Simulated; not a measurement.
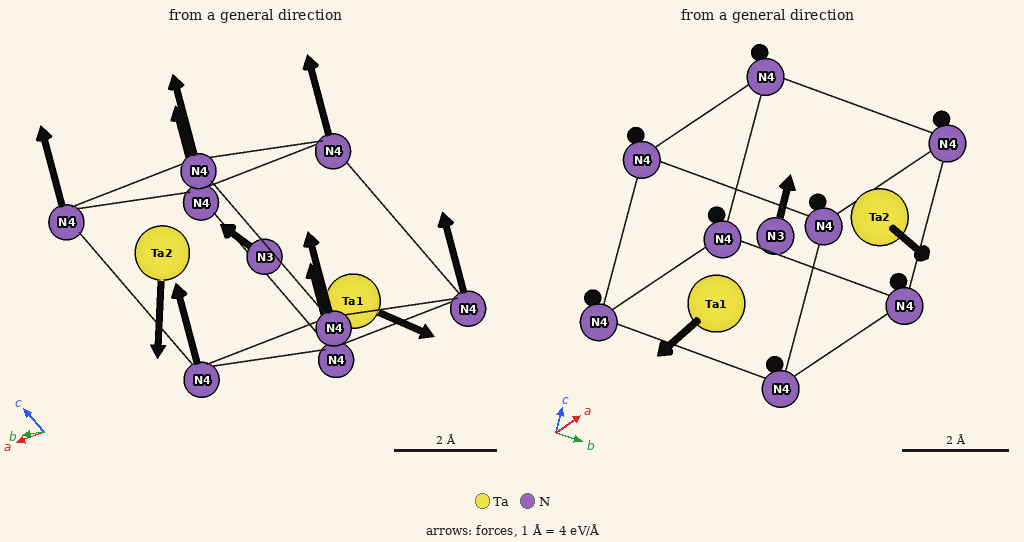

This spheres-only model is shown from two general directions. The outline marks the simulation cell. The arrows are the computed forces on the atoms.

System: TaN. All computed values are from DFT PBE, scalar-relativistic, plane waves, PAW. Settings: a basis cut at 420 eV, a 12×12×12 k-point grid, Gaussian smearing of 0.15 eV, no spin polarisation.

### Is this an equilibrium geometry?

No. The atoms still feel forces of up to about 7.1 eV/Å, far above a usual threshold of 0.01 to 0.03 eV/Å.

### Mean force by element?

Mean magnitudes: about Ta 5.7 eV/Å, N 5.4 eV/Å.

Source of the structure: a structure as deposited in the Crystallography Open Database. The cell was then strained or its atoms displaced on purpose. A calculation with the program used it as input.

The PBE single point behind this (4 atoms in its input) took 2 min of wall time on one thread of Arm Neoverse N1, with a peak memory of 0.97 GiB. The host was shared with other jobs. The program was a development build.
